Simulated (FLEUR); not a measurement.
**Energy of MgS along an even scaling of the cell**

System: MgS (Fm-3m, 2 atoms in the cell).
Method: Kohn-Sham DFT of a periodic cell, PBE, all-electron, no spin polarisation (FLEUR MaX-R8.1 (patched build s14)).

The 7 runs differ only in the geometry, by an even scaling of the cell at fixed fractional positions. The structure derives from an entry of the Crystallography Open Database.

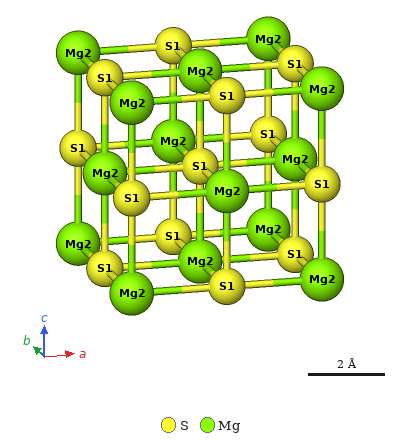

Figure 1. The structure of run 4 (ball-and-stick view of the cell 4 times as large as that of the calculation, set on its symmetry axes, seen slightly off an axis; atoms are numbered from 1 in the order of the input).

**Input of run 4**
```
<?xml version="1.0" encoding="UTF-8" standalone="no"?>
<fleurInput fleurInputVersion="0.39">
   <comment>
      MgS                                                                                                 
   </comment>
   <calculationSetup>
      <cutoffs Kmax="3.8" Gmax="11.8" GmaxXC="11.8" numbands="0"/>
      <scfLoop itmax="60" minDistance="0.00001" maxIterBroyd="15" imix="Anderson" alpha="0.05" precondParam="0.0" spinf="2.0"/>
      <coreElectrons ctail="T" frcor="F" kcrel="0" coretail_lmax="0"/>
      <xcFunctional name="pbe" relativisticCorrections="F"/>
      <magnetism jspins="1"/>
      <soc l_soc="F" theta="0.0" phi="0.0" spav="F"/>
      <expertModes spex="0" secvar="F"/>
      <geometryOptimization l_f="T" forcealpha="1.0" forcemix="BFGS" epsdisp="0.0005" epsforce="0.0002"/>
      <ldaU l_linMix="F" mixParam="0.05" spinf="1.0"/>
   </calculationSetup>
   <cell>
      <bzIntegration valenceElectrons="16.0" mode="hist" fermiSmearingEnergy="0.00183747">
         <kPointListSelection listName="default-1"/>
         <!-- k-points included here -->
         <xi:include xmlns:xi="http://www.w3.org/2001/XInclude" href="kpts.xml"> </xi:include>
      </bzIntegration>
      <!-- symmetry operations included here -->
      <xi:include xmlns:xi="http://www.w3.org/2001/XInclude" href="sym.xml"> </xi:include>
      <bulkLattice scale="1.0">
         <bravaisMatrix>
            <row-1>    0.0000000000000000     4.9164059720655890     4.9164059720655890</row-1>
            <row-2>    4.9164059720655890     0.0000000000000000     4.9164059720655890</row-2>
            <row-3>    4.9164059720655890     4.9164059720655890     0.0000000000000000</row-3>
         </bravaisMatrix>
      </bulkLattice>
   </cell>
   <atomSpecies>
      <species name="Sulfur (S)" element="S" atomicNumber="16">
         <mtSphere radius="2.21" gridPoints="753" logIncrement="0.016"/>
         <atomicCutoffs lmax="9" lnonsphr="7"/>
         <electronConfig flipSpins="F">
            <coreConfig>(1s1/2) (2s1/2) (2p1/2) (2p3/2)</coreConfig>
            <valenceConfig>(3s1/2) (3p1/2) (3p3/2)</valenceConfig>
            <stateOccupation state="(3p1/2)" spinUp="0.666667" spinDown="0.666667"/>
            <stateOccupation state="(3p3/2)" spinUp="1.333333" spinDown="1.333333"/>
         </electronConfig>
         <energyParameters s="3" p="3" d="3" f="4"/>
         <lo type="SCLO" l="0" n="3" eDeriv="2"/>
         <lo type="SCLO" l="1" n="3" eDeriv="2"/>
         <lo type="SCLO" l="2" n="3" eDeriv="2"/>
         <lo type="SCLO" l="3" n="4" eDeriv="2"/>
      </species>
      <species name="Magnesium (Mg)" element="Mg" atomicNumber="12">
         <mtSphere radius="2.21" gridPoints="753" logIncrement="0.015"/>
         <atomicCutoffs lmax="9" lnonsphr="7"/>
         <electronConfig flipSpins="F">
            <coreConfig>(1s1/2)</coreConfig>
            <valenceConfig>(2s1/2) (2p1/2) (2p3/2) (3s1/2)</valenceConfig>
         </electronConfig>
         <energyParameters s="3" p="2" d="3" f="4"/>
         <lo type="SCLO" l="0" n="2" eDeriv="0"/>
         <lo type="HELO" l="1" n="3" eDeriv="0"/>
         <lo type="HELO" l="1" n="3" eDeriv="1"/>
         <lo type="SCLO" l="2" n="3" eDeriv="2"/>
         <lo type="SCLO" l="3" n="4" eDeriv="2"/>
      </species>
   </atomSpecies>
   <atomGroups>
      <atomGroup species="Sulfur (S)">
         <relPos label="                   1">1.000/2.000 1.000/2.000 1.000/2.000</relPos>
         <force calculate="T" relaxXYZ="TTT"/>
      </atomGroup>
      <atomGroup species="Magnesium (Mg)">
         <relPos label="                   2">.0000000000 .0000000000 .0000000000</relPos>
         <force calculate="T" relaxXYZ="TTT"/>
      </atomGroup>
   </atomGroups>
   <output dos="F" band="F" slice="F">
      <checks vchk="F" cdinf="F"/>
      <bandDOS minEnergy="-.5*Htr" maxEnergy="0.5*Htr" sigma="0.015" storeEVData="T"/>
      <vacuumDOS vacdos="F" integ="F" star="F" nstars="0" locx1="0.0" locy1="0.0" locx2="0.0" locy2="0.0" nstm="0" tworkf="0.0"/>
      <unfoldingBand unfoldBand="F" supercellX="1" supercellY="1" supercellZ="1"/>
      <plotting iplot="0" polar="F">
         <plot TwoD="T" vec1="  1.0  0.0  0.0" vec2="  0.0  1.0  0.0" vec3="  0.0  0.0  1.0" zero="  0.0  0.0  0.0" file="plot"/>
      </plotting>
      <chargeDensitySlicing numkpt="0" minEigenval="0.0" maxEigenval="0.0" nnne="0" pallst="F"/>
      <specialOutput eonly="F"/>
      <magneticCircularDichroism mcd="F" energyLo="-10.0" energyUp="0.0"/>
   </output>
  <!-- We include the file relax.xml here to enable relaxations (see documentation) -->
  <xi:include xmlns:xi="http://www.w3.org/2001/XInclude" href="relax.xml"> <xi:fallback/> </xi:include>
</fleurInput>
```

Command:
```bash
inpgen -f crystal.txt -profile fastHighL; fleur
```

Run 5 has the same physical settings and fractional positions; its lattice vectors (Å) are:
```
   0.000000    2.618880    2.618880
   2.618880    0.000000    2.618880
   2.618880    2.618880    0.000000
```

**Results, with one run withheld**

| run | volume per atom (Å³) | free energy per atom, from the lowest run given (meV) | gap on the mesh (eV) |
| --- | --- | --- | --- |
| 1 | 16.553 | 24.83 | 3.05 |
| 2 | 16.905 | 12.47 | 3.00 |
| 3 | 17.257 | 4.32 | 2.96 |
| 4 | 17.609 | 0.00 | 2.92 |
| 5 | 17.962 | ? | ? |
| 6 | 18.314 | 1.40 | 2.83 |
| 7 | 18.666 | 6.56 | 2.79 |

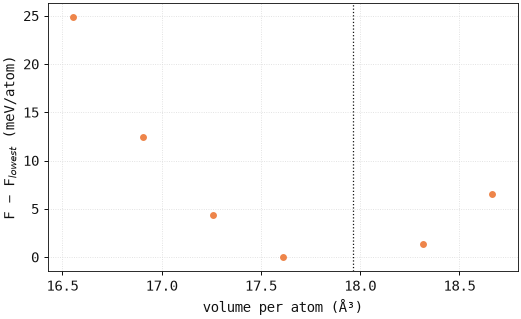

Figure 2. Free energy per atom of the runs given; the dotted line marks run 5.

Estimate the energy of run 5 from the others.

A cubic polynomial in V^(−2/3) (the Birch–Murnaghan form), fitted to the 6 runs given, misses them by at most 0.01 meV per atom. With x = V^(−2/3) − 0.14822 Å⁻², it reads F = 0.70358 + 1707.9 x + 4.3529e+05 x² − 2.0529e+05 x³ (meV per atom). At run 5 it gives −0.88 meV per atom, and the run itself gives −0.83. The fit has its minimum at 17.878 Å³ per atom, where V d²F/dV² gives 74.4 GPa: the bulk modulus at this level, since symmetry fixes the shape and the positions. The gap on the mesh goes, without turning, from 3.05 eV in run 1 to 2.79 eV in run 7; run 5 has 2.87 eV. These are gaps of this functional on this mesh, which can miss the band edges; they aren't the measured gap.

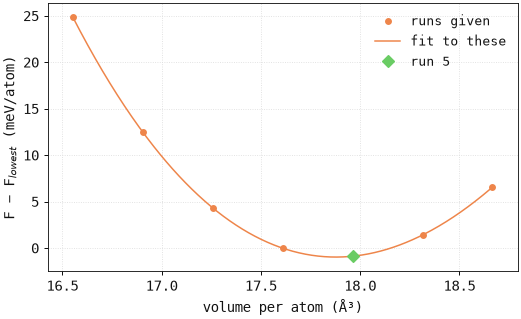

Figure 3. The fit and the withheld run.

**Output (run 5)**
```
Welcome to FLEUR        (www.flapw.de)
      MaX-Release 8.1          (www.max-centre.eu)

 ========== k-point set info ==========
 Selected k-point list: default-1
 k-point list type: mesh
 9 x 9 x 9
 Number of k points: 35

 ------------Calculation Setup---------------------------
 Number of OMP-threads    :            1
 Number of basis functions:          302
 Approximate size of matrices (H+S) per k-point:         0.001 GB
 --------------------------------------------------------

 Iteration:     1   Distance:       7.53393405 me/bohr^3

 Iteration:     2   Distance:       6.79436910 me/bohr^3

 Iteration:     3   Distance:       2.71076775 me/bohr^3

 Iteration:     4   Distance:       0.87945804 me/bohr^3

 Iteration:     5   Distance:       0.50672150 me/bohr^3

 Iteration:     6   Distance:       0.14598690 me/bohr^3

 Iteration:     7   Distance:       0.03521656 me/bohr^3

 Iteration:     8   Distance:       0.01706845 me/bohr^3

 Iteration:     9   Distance:       0.01439230 me/bohr^3

 Iteration:    10   Distance:       0.00289814 me/bohr^3

 Iteration:    11   Distance:       0.00047975 me/bohr^3

 Iteration:    12   Distance:       0.00015641 me/bohr^3

 Iteration:    13   Distance:       0.00000563 me/bohr^3

 ********************************************************************
 Run finished successfully
 Stop message:
   all done
 ********************************************************************
```

Wall time of the runs with 2 atoms in the input: PBE equation of state (6 runs), 8.5 to 11 s each; PBE single point, 16 s. They ran on one thread of Intel Xeon 6975P-C (Granite Rapids). The times give a sense of scale, and aren't a controlled comparison. The hosts were shared with other jobs, which can slow a run.
